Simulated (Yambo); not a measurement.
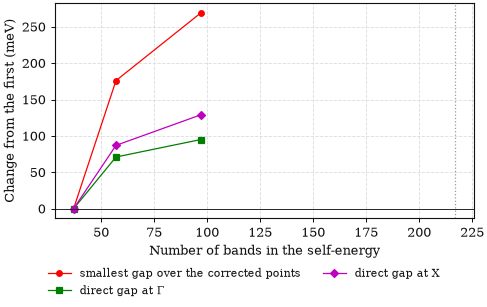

G0W0 gaps of rocksalt MgTe, space group Fm-3m (No. 225), 2 atoms in the primitive cell (cubic a = 5.945 Å) as the number of bands in the self-energy is raised, all else fixed. Method: PBEsol, PseudoDojo 0.4 SR PBEsol stringent, no spin polarisation, no spin-orbit coupling, 4×4×4 k mesh, 1225 eV cutoff, fixed occupations (Yambo 5.3.0).

| number of bands in the self-energy | smallest gap over the corrected points (eV) | direct gap at Γ (eV) | direct gap at X (eV) |
| --- | --- | --- | --- |
| 37 | 0.750 | 2.927 | 2.915 |
| 57 | 0.926 | 2.998 | 3.002 |
| 97 | 1.019 | 3.022 | 3.044 |

**Estimate the values at 217 (dotted line), and the limit.**

Lines in 1/N (N being the number of bands in the self-energy) through the last three points give 1.120 eV for the smallest gap over the corrected points, 3.061 eV for the direct gap at Γ and 3.094 eV for the direct gap at X. The run gives 1.087, 3.044 and 3.079 eV. The same form through the last three runs, this one included, points to 1.15, 3.06 and 3.11 eV in the limit of this setting, but the form missed the last run by 0.03 eV, so that limit is no better.

The k mesh is coarse (spacing up to 0.46 Å⁻¹), so the values aren't converged. Spin-orbit coupling is left out, which matters for Te. The usual form of MgTe is wurtzite or NiAs-type. The settings that aren't varied aren't converged either.

Time and hardware: 4 timed runs behind this (inputs of 2 atoms) needed 52 s to 12 min of wall time each, on one thread of Arm Neoverse V2. The hosts were shared, so the times are rough. The ground-state runs before Yambo's aren't counted.
